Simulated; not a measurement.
TaN

Input file:

```
crystal:
  lattice:
    - [0.0, 2.155027033, 2.1878447036]
    - [2.155027033, 0.0, 2.1878447036]
    - [2.155027033, 2.155027033, 0.0]
  atoms:
    - { symbol: Ta, position: [0.5, 0.5, 0.5] }
    - { symbol: "N", position: [0.0, 0.0, 0.0] }
basis:
  ecutwfc: 420
kpoints:
  mp_grid: { grid: [24, 24, 24] }
hamiltonian:
  xc: pbesol
scf:
  occupations: { method: gaussian, width: 0.15 }
output:
  forces: true
  stress: true
  eigenvalues: true
  write_density: true
  write_potential: true
  elf: true
  volumetric_format: npy
```

Command:

```sh
dft run input.yaml --threads 2 --pin off --max-ram 5120MiB --backend cpu --events-out ev --progress --plain --runs-dir out
```

Below, planes, directions and counts refer to the conventional cell (a = 3.05 Å, b = 3.05 Å, c = 4.38 Å, α = 90.00°, β = 90.00°, γ = 90.00°).

Space group I4/mmm; changed on purpose from its base cell (strain -0.015 along x and y, +0.000 along z, atoms carried along); computed pressure about 12 GPa in this cell.

The calculation used DFT PBEsol, scalar-relativistic, plane waves, PAW.

Predict the valence pseudo-density and electron localisation function between the atoms.

Answer. Ta–N (2.16 Å): the density is about 0.6 e/Å³ at the midpoint; the ELF peaks at about 0.80 in the valence shell of N, 0.6 Å from its nucleus, and is about 0.15 at the midpoint (no shared electron pair shows on this line).
Ta–Ta (3.07 Å): ρ at the midpoint is about 0.25 e/Å³; the ELF is about 0.20 at the midpoint: no localised pair shows between them.

Does the calculation give a band gap?

Answer. It has no gap at the Fermi level in this calculation; for some compounds with open d or f shells that is a failure of the functional, or of the magnetic order tried, and not a property.

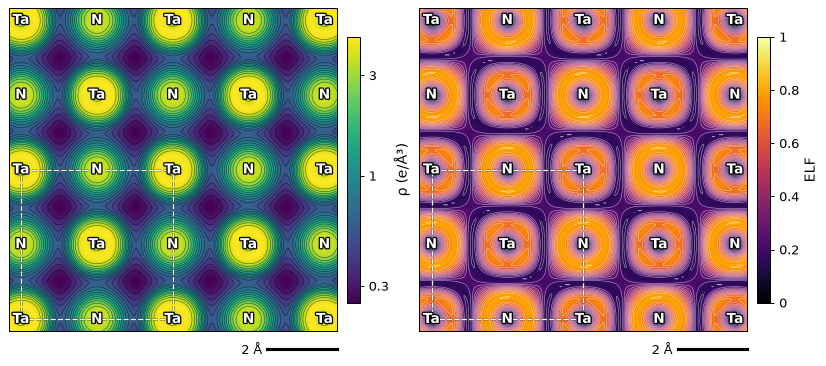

Computed valence pseudo-density and electron localisation function on the (110) plane of the conventional cell, in this order. 

In a PAW calculation such maps are meaningful between the atoms, not at the nuclei.

The PBEsol single point behind this (2 atoms in its input) needed 15 s (wall time) on 2 threads of Arm Neoverse V1, with a peak memory of 0.6 GiB. The host was shared, and the program was a development build.
